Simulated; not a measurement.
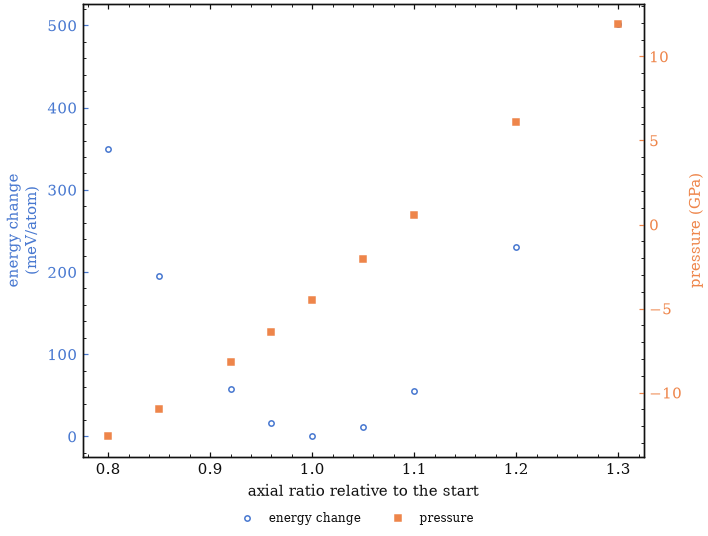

The plot gives the computed energy change and pressure against relative axial ratio for Al₂O₃, space group P-6m2 (No. 187).

Starting cell:
```xyz
5
Lattice="2.8843 0.0000 0.0000 -1.4422 2.4979 0.0000 0.0000 0.0000 9.3368" Properties=species:S:1:pos:R:3 pbc="T T T"
Al    0.0000    0.0000    1.4004
Al    0.0000    0.0000    7.9363
O     0.0000    1.6653    2.0757
O     1.4422    0.8326    0.0000
O     0.0000    1.6653    7.2610
```

Method: deformation of a crystal at fixed volume, lengths along the axis scaled against those across it, fractional coordinates fixed, by plane-wave density functional theory with PAW datasets, free energies less that of the undisturbed cell, pressure positive in compression; scalar-relativistic. Level: r2SCAN, no spin polarisation.

- wave cutoff: 500 eV
- k mesh: 12×12×4
- occupations: Gaussian
- smearing width: 0.05 eV
- k shift: (0, 0, 0) (mesh steps)
- start: as given
- path: axial
- axis direction: (0, 0, 1) (Cartesian unit vector)

Question: At which relative axial ratio is the energy change least?

Answer: The lowest computed point is at relative axial ratio 1.00 (0 meV/atom), in a single well.

Question: How does the pressure vary with relative axial ratio?

Answer: It rises from −12.6 GPa at relative axial ratio 0.80 to 11.9 GPa at 1.30, and changes sign near 1.09.

Note: reference crystal is not relaxed; the atomic fractions, and in a volume scan the shape, are frozen while scaling, which makes layered, chain and framework solids too stiff.

Timing: 9 of the runs behind this (r2SCAN single point; inputs of 5 atoms) took 13 to 21 s of wall time each (median 16 s), on one thread of virtual AMD Turin (Zen 5). Launch command: `dft run input.yaml --threads 1 --pin off --max-ram 2560MiB --backend cpu --events-out ev --progress --plain --runs-dir out`. The hosts were shared, so the times are rough. The program was a development build.
